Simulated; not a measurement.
Consider Y$_{3}$Ni.

Space group Pnma; computed without spin polarisation. The cell comes from a database of computed structures, not from a measurement.

```
CELL_PARAMETERS angstrom
6.87260 0.00000 0.00000
0.00000 9.81303 0.00000
0.00000 0.00000 6.32818
ATOMIC_POSITIONS crystal
Y 0.67042 0.06851 0.31978
Y 0.17042 0.43149 0.18022
Y 0.32958 0.56851 0.68022
Y 0.82958 0.93149 0.81978
Y 0.32958 0.93149 0.68022
Y 0.82958 0.56851 0.81978
Y 0.67042 0.43149 0.31978
Y 0.17042 0.06851 0.18022
Y 0.53853 0.25000 0.85335
Y 0.03853 0.25000 0.64665
Y 0.46147 0.75000 0.14665
Y 0.96147 0.75000 0.35335
Ni 0.88410 0.25000 0.05636
Ni 0.38410 0.25000 0.44364
Ni 0.11590 0.75000 0.94364
Ni 0.61590 0.75000 0.55636
```

Method: DFT PBE, scalar-relativistic, plane waves, PAW.

**Which states lie at the band edges, or at the Fermi level if it is a metal?**

The calculation finds no gap at the Fermi level. The states at the Fermi level: Y 4d (85 %) by Löwdin projection on a minimal orbital set; in space Y about 75 % and Ni about 25 %.

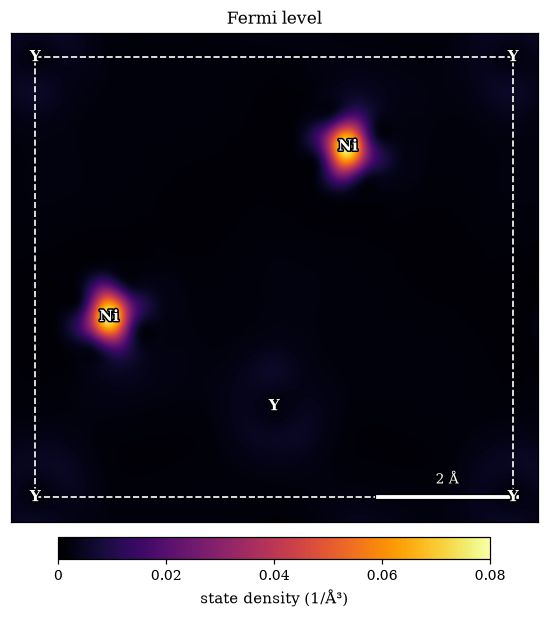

Computed densities of these states (window −0.25 to +0.25 eV about the Fermi level) on the (010) plane of the conventional cell.

In a PAW calculation such maps are meaningful between the atoms, not at the nuclei.

Of two timed runs behind this (inputs of 16 atoms), the shorter needed 2.4 min of wall time and the longer 2.7 min, on 4 threads of Arm Neoverse N1. Launch command: `dft run input.yaml --threads 4 --pin off --max-ram 8192MiB --backend cpu --events-out ev --progress --plain --runs-dir out`. The hosts were shared, and the program was a development build.
